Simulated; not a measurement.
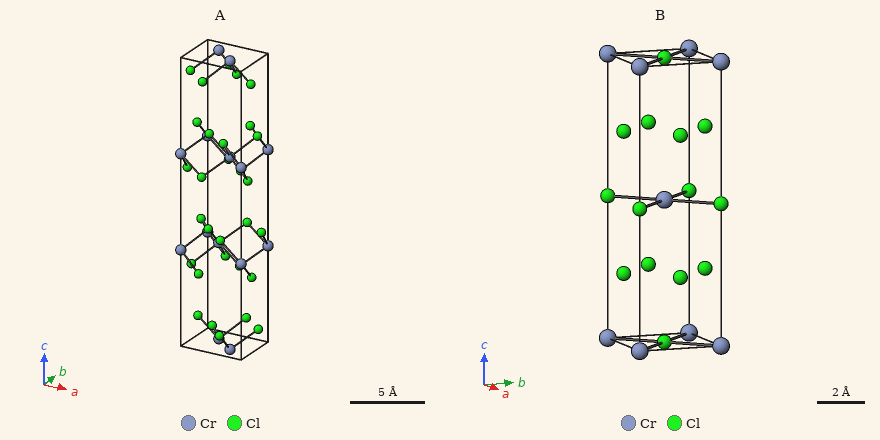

Two structures of CrCl₃, each relaxed to rest (conventional cells in solid outline, small ones repeated, not to one scale). Method: DFT PBE, scalar-relativistic, plane waves, PAW, with collinear spins.

Question: State the structure in each panel.

Answer: A: 24 atoms a cell on a rhombohedral (trigonal R) lattice, R-3. B: 8 atoms a cell on a body-centred tetragonal lattice, I4/mmm.

Question: Which structure is more stable?

Answer: A is lower, by 1193 meV/atom at this level of theory (energies at zero smearing). Volumes: A 26.5, B 22.1 Å³/atom.

One or both may be structure types tried for this composition rather than known phases.

Run times: of two timed runs behind this (PBE cell relaxation), the shorter took 2.2 min of wall time and the longer 9.5 min, on one thread of Arm Neoverse V1 or Arm Neoverse V2. Shared hosts; development build.
